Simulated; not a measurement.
# GaAs (Imm2): convergence with smearing width

Aim: find how far smearing width must go before the results for GaAs settle, at PBE. This setting moves, with any that are tied to it; all else stays.

Everything below comes from runs of the program. Logs are shortened: lines on timing, memory, paths and dates and some standing lists are left out, and cuts for length are marked.

### Step 1. Starting point

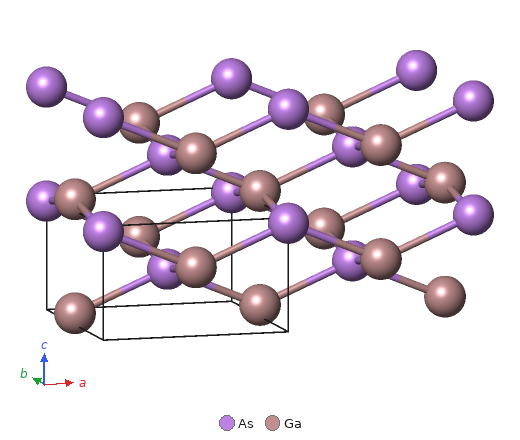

The structure, seen slightly off an axis (arsenic purple, gallium pink).

Measurements of this composition are mostly on another form, of space group No. 216.

### Step 2. With smearing width 0.3 eV

The input, input.yaml:

```yaml
crystal:
  lattice:
    - [-2.47805, 2.631704, 1.484833]
    - [2.47805, -2.631704, 1.484833]
    - [2.47805, 2.631704, -1.484833]
  atoms:
    - { symbol: As, position: [0.952416, 0.952416, 0.0] }
    - { symbol: Ga, position: [0.602063, 0.102063, 0.5] }
hamiltonian:
  xc: pbe
  pseudopotentials: { kind: nc_fr, accuracy: standard }
magnetization:
  noncollinear: true
  spin_orbit: true
kpoints:
  mp_grid: { grid: [9, 9, 9] }
scf:
  occupations: { method: fermi_dirac, width: 0.3 }
output:
  forces: true
  stress: true
  eigenvalues: true
```

Potentials or basis: PseudoDojo standard (PBE files).

The run is started by

```
$ dft run input.yaml --threads 2 --pin off --max-ram 5632MiB --backend cpu --events-out ev --progress --plain --runs-dir out
```

It took 47 s on 2 threads of Arm Neoverse V2, shared host; peak memory 1.2 GiB.

Results:

* Free energy: -4966.2619 eV
* Pressure: 0.4 GPa
* Largest force: 0.022 eV/Å
* Band gap on the k mesh: none (metal or under the smearing width)

### Step 3. With smearing width 0.2 eV

Edit input.yaml of step 2 so:

```diff
@@ -17,3 +17,3 @@
 scf:
-  occupations: { method: fermi_dirac, width: 0.3 }
+  occupations: { method: fermi_dirac, width: 0.2 }
 output:
```

Potentials or basis: PseudoDojo standard (PBE files).

The run is started by

```
$ dft run input.yaml --threads 2 --pin off --max-ram 5632MiB --backend cpu --events-out ev --progress --plain --runs-dir out
```

Run time: 46 s. Hardware: 2 threads of Arm Neoverse V2, shared host; peak memory 1.2 GiB.

What came out:

```
Free energy            : -4966.2017 eV
Pressure               : 0.1 GPa
Largest force          : 0.026 eV/Å
Band gap on the k mesh : none (metal or under the smearing width)
```

### Step 4. With smearing width 0.15 eV

Edit input.yaml of step 3 so:

```diff
@@ -17,3 +17,3 @@
 scf:
-  occupations: { method: fermi_dirac, width: 0.2 }
+  occupations: { method: fermi_dirac, width: 0.15 }
 output:
```

The run is started by

```
$ dft run input.yaml --threads 2 --pin off --max-ram 5632MiB --backend cpu --events-out ev --progress --plain --runs-dir out
```

It took 43 s on 2 threads of Arm Neoverse V2, shared host; peak memory 1.1 GiB.

What came out:

```
Free energy            : -4966.1809 eV
Pressure               : -0.1 GPa
Largest force          : 0.028 eV/Å
Band gap on the k mesh : none (metal or under the smearing width)
```

### Step 5. With smearing width 0.1 eV

Edit input.yaml of step 4 so:

```diff
@@ -17,3 +17,3 @@
 scf:
-  occupations: { method: fermi_dirac, width: 0.15 }
+  occupations: { method: fermi_dirac, width: 0.1 }
 output:
```

The run is started by

```
$ dft run input.yaml --threads 2 --pin off --max-ram 5632MiB --backend cpu --events-out ev --progress --plain --runs-dir out
```

Wall time 43 s (2 threads of Arm Neoverse V2, shared host); peak memory 1.1 GiB.

What came out:

- Free energy: -4966.1662 eV
- Pressure: -0.2 GPa
- Largest force: 0.032 eV/Å
- Band gap on the k mesh: none (metal or under the smearing width)

### Step 6. With smearing width 0.05 eV

Edit input.yaml of step 5 so:

```diff
@@ -17,3 +17,3 @@
 scf:
-  occupations: { method: fermi_dirac, width: 0.1 }
+  occupations: { method: fermi_dirac, width: 0.05 }
 output:
```

Potentials or basis: PseudoDojo standard (PBE files).

The run is started by

```
$ dft run input.yaml --threads 2 --pin off --max-ram 5632MiB --backend cpu --events-out ev --progress --plain --runs-dir out
```

Run time: 43 s. Hardware: 2 threads of Arm Neoverse V2, shared host; peak memory 1.1 GiB.

The run converged. Its results:

| Item | Value |
| --- | --- |
| Free energy | -4966.1577 eV |
| Pressure | -0.3 GPa |
| Largest force | 0.038 eV/Å |
| Band gap on the k mesh | none (metal or under the smearing width) |

### Step 7. With smearing width 0.025 eV

Edit input.yaml of step 6 so:

```diff
@@ -17,3 +17,3 @@
 scf:
-  occupations: { method: fermi_dirac, width: 0.05 }
+  occupations: { method: fermi_dirac, width: 0.025 }
 output:
```

The run is started by

```
$ dft run input.yaml --threads 2 --pin off --max-ram 5632MiB --backend cpu --events-out ev --progress --plain --runs-dir out
```

Wall time 43 s (2 threads of Arm Neoverse V2, shared host); peak memory 1.1 GiB.

It converged, with:

```yaml
Free_energy: -4966.1559 eV
Pressure: -0.3 GPa
Largest_force: 0.040 eV/Å
Band_gap_on_the_k_mesh: none (metal or under the smearing width)
```

### Step 8. With smearing width 0.01 eV

Edit input.yaml of step 7 so:

```diff
@@ -17,3 +17,3 @@
 scf:
-  occupations: { method: fermi_dirac, width: 0.025 }
+  occupations: { method: fermi_dirac, width: 0.01 }
 output:
```

The run is started by

```
$ dft run input.yaml --threads 2 --pin off --max-ram 5632MiB --backend cpu --events-out ev --progress --plain --runs-dir out
```

Wall time 43 s (2 threads of Arm Neoverse V2, shared host); peak memory 1.1 GiB.

It converged, with:

```yaml
Free_energy: -4966.1555 eV
Pressure: -0.3 GPa
Largest_force: 0.041 eV/Å
Band_gap_on_the_k_mesh: none (metal or under the smearing width)
```

### Step 9. With smearing width 0.005 eV

Edit input.yaml of step 8 so:

```diff
@@ -17,3 +17,3 @@
 scf:
-  occupations: { method: fermi_dirac, width: 0.01 }
+  occupations: { method: fermi_dirac, width: 0.005 }
 output:
```

Potentials or basis: PseudoDojo standard (PBE files).

The run is started by

```
$ dft run input.yaml --threads 2 --pin off --max-ram 5632MiB --backend cpu --events-out ev --progress --plain --runs-dir out
```

The log of the run:

```text
Warning: RAYON_NUM_THREADS=2 ignored (pool sized by the plan → 2); use --threads N
Engine: dft, aarch64-unknown-linux-gnu
Pseudopotentials: kind: nc_fr
Pseudopotential: As, nc_fr, valence charge 15, recommended cutoff 1142.878222 eV (normal), As.nc_fr.paw (PseudoDojo's, or run here from an input of PseudoDojo's; its table is named by hamiltonian.pseudopotentials.accuracy)
Pseudopotential: Ga, nc_fr, valence charge 13, recommended cutoff 1088.45545 eV (normal), Ga.nc_fr.paw (PseudoDojo's, or run here from an input of PseudoDojo's; its table is named by hamiltonian.pseudopotentials.accuracy)
Functional definition: PBE
  parameter kappa = 0.804
  parameter beta = 0.06672455060314922
  exchange = pbe_x(kappa = kappa, mu = beta*pi^2/3)
  correlation = pbe_c(beta = beta)
non-collinear run that drives no moment, with spin-orbit: no starting moment large enough to seed its density (crystal.atoms[].spin), no starting occupations that ask for one, no magnetisation constraint and no magnetic field, so the semilocal B_xc is pinned to zero
Crystal: 2 atoms, lattice volume = 38.733 Å³
Basis set: ecut = 1142.878222 eV, 3375 PW (Γ), exchange–correlation on 90×90×90 points (8 copies of the dense FFT grid, shifted against one another)
Bands: 36, of which v1, the nominal top of the filled ones, is band 28 counted from 1 (27 counted from 0)
Symmetry: 4 space group operations + 4 with time reversal
Magnetic group: BNS 44.230 (UNI 328), of the structure as read, at distance tolerance 3.4e-5 Å
k-points: 125 of 729 (time reversal used)
Projection manifold: j_resolved (fully-relativistic pseudo-atomic orbitals)
Non-local potential: As, projectors of the file, l = 0: 2, l = 1: 4, l = 2: 4
Non-local potential: Ga, projectors of the file, l = 0: 2, l = 1: 4, l = 2: 4
Initial density: superposition of atomic densities (chi_scale 0.1, normalization cell, long waves kept (reshape's long-wave potential 0.00 eV rms))
Initial wavefunctions: pseudopotential atomic-orbital guess
Functional: x = pbe(κ = 0.804, μ = 0.2195149727645171), c = pbe(β = 0.06672455060314922)
SCF iter   1: F=—  HF=-4966.259009 eV  |F-HF|=—  |Δ(HF+E_count)|=         —  Δρ=2.88e-2  dr2=3.36e-1  dr2_m=0.00e0 (ungated)  ethr=3.10e-3  |M|=0.00e0 ∫|m|=0.00e0 μB  |m|>n=0.0e0 m-floor=0.0e0 τ_xc=0.0e0  β_m=0.30  ⟨swp⟩=7.6  Hψ=23145  notcnv=0
preconditioner: auto → Kerker (q_TF=auto, 2.585 Å⁻¹)  [metal: Δε(μ)=0.007 eV  Ē_g=15.381 eV  σ=0.005 eV  W_gap=0.32  n_scr=16 (ndim 8)  ℏωp=25.3 eV  f_vac=0.000  D(μ)=1.07/eV (n_scr^D=4)]
spin=Noncollinear: Kerker preconditioning applied to the charge; magnetization (m_x, m_y, m_z) channels mix plain (no charge-response kernel on spin).
SCF iter   2: F=—  HF=-4966.207170 eV  |F-HF|=—  |Δ(HF+E_count)|=   5.18e-2  Δρ=2.12e-2  dr2=1.84e-1  dr2_m=0.00e0 (ungated)  ethr=1.20e-3  |M|=0.00e0 ∫|m|=0.00e0 μB  |m|>n=0.0e0 m-floor=0.0e0 τ_xc=0.0e0  β_m=0.65  ⟨swp⟩=1.3  Hψ=5567  notcnv=0  defer=133
SCF iter   3: F=—  HF=-4966.156066 eV  |F-HF|=—  |Δ(HF+E_count)|=   5.11e-2  Δρ=4.02e-3  dr2=3.23e-3  dr2_m=0.00e0 (ungated)  ethr=6.57e-4  |M|=0.00e0 ∫|m|=0.00e0 μB  |m|>n=0.0e0 m-floor=0.0e0 τ_xc=0.0e0  β_m=0.82  ⟨swp⟩=3.0  Hψ=8814  notcnv=0  defer=314
SCF iter   4: F=—  HF=-4966.155478 eV  |F-HF|=—  |Δ(HF+E_count)|=   5.87e-4  Δρ=1.05e-3  dr2=2.73e-4  dr2_m=0.00e0 (ungated)  ethr=1.15e-5  |M|=0.00e0 ∫|m|=0.00e0 μB  |m|>n=0.0e0 m-floor=0.0e0 τ_xc=0.0e0  β_m=0.91  ⟨swp⟩=3.2  Hψ=9562  notcnv=0  defer=392
SCF iter   5: F=—  HF=-4966.155516 eV  |F-HF|=—  |Δ(HF+E_count)|=   3.78e-5  Δρ=2.33e-4  dr2=1.44e-5  dr2_m=0.00e0 (ungated)  ethr=9.76e-7  |M|=0.00e0 ∫|m|=0.00e0 μB  |m|>n=0.0e0 m-floor=0.0e0 τ_xc=0.0e0  β_m=0.95  ⟨swp⟩=3.0  Hψ=8213  notcnv=0  defer=392
SCF iter   6: F=—  HF=-4966.155426 eV  |F-HF|=—  |Δ(HF+E_count)|=   8.99e-5  Δρ=4.21e-5  dr2=8.44e-7  dr2_m=0.00e0 (ungated)  ethr=5.15e-8  |M|=0.00e0 ∫|m|=0.00e0 μB  |m|>n=0.0e0 m-floor=0.0e0 τ_xc=0.0e0  β_m=0.97  ⟨swp⟩=2.4  Hψ=5691  notcnv=0  defer=392
SCF iter   7: F=-4966.155427 eV  HF=-4966.155427 eV  |F-HF|=5.00e-9  |Δ(HF+E_count)|=   2.20e-7  Δρ=1.15e-5  dr2=4.26e-8  dr2_m=0.00e0 (ungated)  ethr=3.57e-10  |M|=0.00e0 ∫|m|=0.00e0 μB  |m|>n=0.0e0 m-floor=0.0e0 τ_xc=0.0e0  ⟨swp⟩=11.3  Hψ=20582  notcnv=0
SCF 1 converged in 7 iterations: F = -4966.155427 eV  dr2 = 4.26e-8
SCF converged after 7 iterations
Magnetization: |M| = 0.0000 μB,  M = (+0.0000, +0.0000, +0.0000) μB
Absolute magnetization: 0.0000 μB (∫|m|)
  site 0: m = (+0.0000, +0.0000, +0.0000) μB, |m| = 0.0000 μB  (R = 1.10 Å)
  site 1: m = (+0.0000, +0.0000, +0.0000) μB, |m| = 0.0000 μB  (R = 1.10 Å)
Free energy (F): -4966.155427 eV
Harris-Foulkes:  -4966.155427 eV  (|F-HF|=5.00e-9)
Internal energy: -4966.155381 eV  (E = F + TS)
E sigma→0 (E₀):  -4966.155404 eV
Entropy (-TS):   -0.000045 eV (-0.023 meV/atom)
Fermi energy:    11.318489 eV
--- Per-component energies (eV) ---
  E_band       = -233.421118
  E_kinetic    = 3780.071206
  E_local      = -3364.023438  (includes V_loc(G=0)·N_el)
  E_nonlocal   = -2463.985080
  E_hartree    = 1308.799315
  E_xc         = -1215.533844
  E_vxc        = -803.076748  (∫ρ·V_xc dr)
  E_ewald      = -3011.483541
  E_smearing   = -0.000045  (= −TS)
  E_closure    = -0.000000  (closes the sum)
  Σ components = -4966.155427   (vs F -4966.155427, Δ=0.00e0)
--- Forces (eV/Å), atoms counted from 1 ---
  atom   1  As     0.00000000    -0.00000000    -0.04015330
  atom   2  Ga     0.00000000     0.00000000     0.04016235
  max |Σ_I F_I| component: 9.05e-6 eV/Å
--- Stress (GPa, compression-positive) ---
       -1.253844       0.000000      -0.000000
        0.000000      -0.393052      -0.000000
       -0.000000      -0.000000       0.625958
  P = ⅓ Tr σ = -0.3403 GPa (-3.403 kbar)
--- Band table (eV; the first three rows and the last of 125) ---
  k-point 0: bands = ["-24.8605", "-24.8605", "-24.8313", "-24.8313", "-24.1395", "-24.1395", "-24.1132", "-24.1132", "-24.1010", "-24.1010", "-3.9673", "-3.9673", "-3.9127", "-3.9127", "-3.5106", "-3.5106", "-3.4633", "-3.4633", "-3.4208", "-3.4208", "-2.0834", "-2.0834", "8.2872", "8.2872", "9.0060", "9.0060", "9.4150", "9.4150", "15.3084", "15.3084", "15.6346", "15.6346", "18.9244", "18.9244", "19.9189", "19.9189"]
  k-point 1: bands = ["-24.8605", "-24.8605", "-24.8313", "-24.8313", "-24.1395", "-24.1395", "-24.1132", "-24.1131", "-24.1009", "-24.1009", "-3.9680", "-3.9635", "-3.9134", "-3.9126", "-3.5121", "-3.5060", "-3.4639", "-3.4637", "-3.4212", "-3.4201", "-1.9701", "-1.9687", "6.9291", "6.9301", "9.3481", "9.3517", "10.3173", "10.3190", "15.5026", "15.5475", "15.8943", "15.9017", "17.9974", "18.0960", "19.2044", "19.2880"]
  k-point 2: bands = ["-24.8604", "-24.8604", "-24.8311", "-24.8311", "-24.1395", "-24.1394", "-24.1130", "-24.1130", "-24.1007", "-24.1007", "-3.9657", "-3.9594", "-3.9145", "-3.9131", "-3.5102", "-3.5017", "-3.4657", "-3.4650", "-3.4203", "-3.4193", "-1.6390", "-1.6372", "5.2483", "5.2490", "9.7317", "9.7381", "11.4236", "11.4255", "15.1663", "15.2689", "16.3220", "16.4501", "17.2840", "17.3644", "18.4981", "18.5246"]
  k-point 124: bands = ["-24.8601", "-24.8601", "-24.8305", "-24.8305", "-24.1392", "-24.1392", "-24.1123", "-24.1123", "-24.1000", "-24.1000", "-3.9786", "-3.9779", "-3.9554", "-3.9523", "-3.5231", "-3.5193", "-3.4975", "-3.4960", "-3.4034", "-3.4028", "0.5656", "0.5660", "4.7347", "4.7414", "5.7394", "5.7399", "6.8910", "6.8991", "14.2156", "14.2242", "17.6091", "17.6124", "21.7441", "21.7562", "21.8912", "21.9220"]
```

Run time: 44 s. Hardware: 2 threads of Arm Neoverse V2, shared host; peak memory 1.1 GiB.

What came out:

```yaml
Free_energy: -4966.1554 eV
Pressure: -0.3 GPa
Largest_force: 0.040 eV/Å
Band_gap_on_the_k_mesh: none (metal or under the smearing width)
```

### Step 10. Result

| smearing width | energy less the tightest run, at zero smearing (meV/atom) | pressure (GPa) | largest force (eV/Å) | SCF cycles | CPU time (s) | peak memory (GiB) |
| --- | --- | --- | --- | --- | --- | --- |
| 0.3 eV | 1.70 | 0.40 | 0.022 | 7 | 93 | 1.2 |
| 0.2 eV | 0.64 | 0.06 | 0.026 | 7 | 92 | 1.2 |
| 0.15 eV | 0.54 | -0.08 | 0.028 | 7 | 85 | 1.1 |
| 0.1 eV | 0.42 | -0.21 | 0.032 | 7 | 85 | 1.1 |
| 0.05 eV | 0.18 | -0.31 | 0.038 | 7 | 85 | 1.1 |
| 0.025 eV | 0.03 | -0.34 | 0.040 | 7 | 85 | 1.1 |
| 0.01 eV | -0.01 | -0.34 | 0.041 | 7 | 86 | 1.1 |
| 0.005 eV | 0.00 | -0.34 | 0.040 | 7 | 87 | 1.1 |

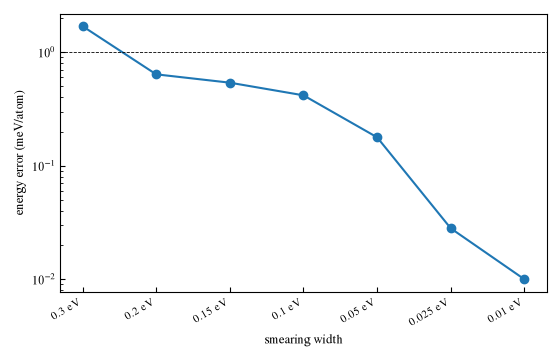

Size of the energy error against the tightest run, which is left out; errors under 0.01 meV/atom are drawn at 0.01, and the dashed line marks 1 meV/atom.

Against the tightest run, the energy stays within 1 meV/atom from 0.2 eV on; the pressure stays within 0.1 GPa from 0.05 eV on; the largest force stays within 0.005 eV/Å from 0.05 eV on. Narrower smearing needs a denser k mesh, so at a fixed mesh the narrowest width isn't the most accurate. The tightest run that finished is the yardstick and may itself not be fully converged.
